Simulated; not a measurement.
**Geometry relaxation, with input and output: Ti$_{10}$O$_{19}$ (charge +2) (part 4 of 4)**

Continued. System: Ti$_{10}$O$_{19}$ (defect cell, 29 atoms in the cell, total charge +2). Method: DFT PBE, scalar-relativistic, plane waves, PAW, spin-polarised; cutoff 420 eV, 2×2×2 k-mesh, Gaussian smearing of 0.02 eV, collinear spins. The structure derives from a Materials Project entry. It belongs to a series of runs on one base structure; here: V_O, charge +2, atoms relaxed at the host's cell.

Trajectory as extended XYZ, continued
```
29
Lattice="-1.8996 -5.6988 4.8489 -5.6988 1.8996 -4.8489 5.6988 -1.8996 -4.8489" Properties=species:S:1:pos:R:3:forces:R:3 step=12 energy=-35837.03351
Ti   -1.6162   -1.9132   -4.7856   -0.0012  -0.0006   0.0004
Ti   -0.0122    0.0275    0.0037   -0.0027  -0.0007   0.0034
Ti    2.0117   -1.8514   -4.8370    0.0040   0.0016  -0.0062
Ti   -3.9231   -3.8372    0.0040   -0.0041  -0.0016  -0.0069
Ti   -0.2741   -3.7714    0.0774   -0.0043   0.0048   0.0197
Ti    2.0760   -3.8073   -2.6037    0.0086   0.0010  -0.0062
Ti   -1.9284   -0.0320   -2.4732   -0.0008  -0.0071   0.0006
Ti    0.0643   -1.8812   -7.3071    0.0027  -0.0028  -0.0069
Ti   -0.1333   -5.7013    2.3661    0.0121   0.0060   0.0039
Ti   -2.1922   -3.7896   -2.5098   -0.0101   0.0017   0.0017
O     3.8028   -1.8997   -5.3104    0.0005   0.0003   0.0028
O     0.0906   -1.8887   -5.2356   -0.0009   0.0017  -0.0003
O    -5.7513   -3.7681   -0.4256    0.0037  -0.0016   0.0018
O    -1.9753   -3.8596   -0.5455   -0.0151   0.0000  -0.0015
O    -1.7175   -1.9499   -2.8082   -0.0014  -0.0007  -0.0021
O    -1.8251   -5.6348   -2.8527   -0.0025  -0.0041   0.0024
O     1.9679   -1.8911   -2.9100   -0.0016  -0.0052   0.0046
O     1.9636   -5.7448   -2.9410    0.0008   0.0084  -0.0037
O    -5.7699   -1.8628   -2.8110   -0.0010   0.0013   0.0030
O     1.9108   -3.8192   -4.5075    0.0005  -0.0028   0.0031
O    -2.0757   -0.0837   -4.4649    0.0005   0.0071   0.0005
O    -0.0806   -1.8632    0.4649    0.0019   0.0057   0.0054
O    -0.0226   -5.6630    0.4232    0.0025  -0.0068   0.0003
O    -2.1145   -3.7484   -4.4856    0.0006  -0.0039   0.0026
O     3.7613   -3.7763   -1.8514   -0.0064  -0.0001  -0.0034
O    -1.9308   -5.7073    2.8214   -0.0031   0.0016  -0.0029
O    -3.7976   -0.0178   -2.0509   -0.0008  -0.0009  -0.0020
O    -3.9076   -3.7557   -2.0743    0.0073  -0.0014  -0.0013
O     0.6905   -3.7845   -1.4438    0.0103  -0.0010  -0.0128
```

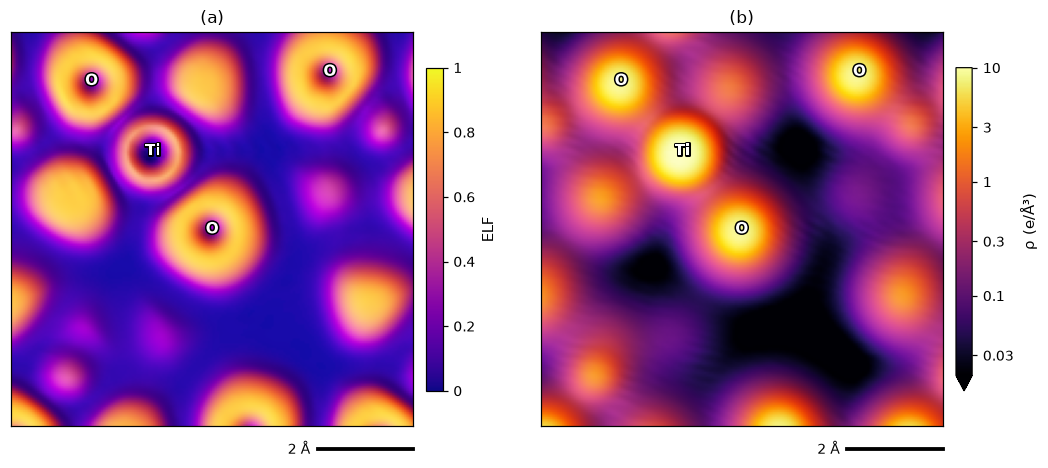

**Figure 1.** (a) electron localisation function; (b) valence electron density on the (011̄) plane of the calculation cell. The section cuts through Ti and O sites. Ti–O (1.95 Å): ρ is about 0.74 e/Å³ halfway; the ELF is about 0.25 at the midpoint. Away from the nuclei the density in this plane falls to 0.01 e/Å³ at its lowest. The strong features right at Ti lie inside the PAW spheres (semicore, d or f shells) and say nothing about bonding. The plotted fields are those of the smooth pseudo-waves, so they aren't physical inside the PAW spheres.

The PBE relaxation behind this (29 atoms in its input) took 2.9 min of wall time on 8 threads of Arm Neoverse V1, with a peak memory of 2 GiB. Command: `dft run input.yaml --threads 8 --pin off --max-ram 16384MiB --backend cpu --events-out ev --progress --plain --runs-dir out`. The machine was shared, so the time is rough. The program was a development build.
